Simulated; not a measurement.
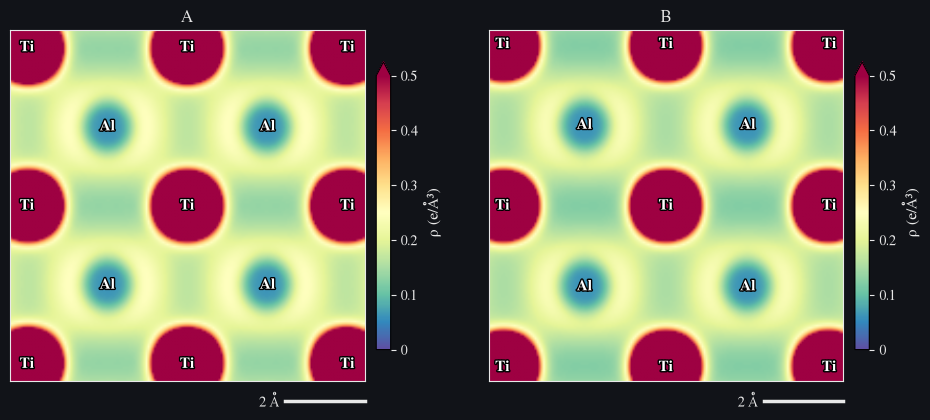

TiAl. The valence charge density (pseudo) of two cells that differ in size, on the (110) plane of each (indices in the axes of the calculation cell), at one length scale and on one colour scale: B has 17.0 Å³ an atom and A 16.0.

Computed with Kohn-Sham DFT of a periodic cell, HSE06, built-in PAW.

In a PAW calculation such maps are meaningful between the atoms, not at the nuclei.

The larger cell:

```
Ti Al
1.0
     2.87464    0.00000    0.00000
     0.00000    2.87464    0.00000
     0.00000    0.00000    4.11252
Ti Al
1 1
Cartesian
  0.0000 0.0000 0.0000
  1.4373 1.4373 2.0563
```

The smaller cell: a = 2.818 Å, b = 2.818 Å, c = 4.032 Å, α = 90.00°, β = 90.00°, γ = 90.00°.

Q: What does the compression do to the bonding and the properties?

A: From the larger cell to the smaller, the shortest Ti–Al contact goes from 2.89 to 2.83 Å, and the density at its midpoint from 0.19 to 0.21 e/Å³; the pressure goes from −6 to 0.3 GPa.

Timing: of two timed runs behind this (HSE06 single point; inputs of 2 atoms), the shorter took 13 s of wall time and the longer 16 s, on one NVIDIA H100 GPU, with 2 threads of AMD EPYC 7R13 (Zen 3). The hosts were shared, so the times are rough. The program was a development build.
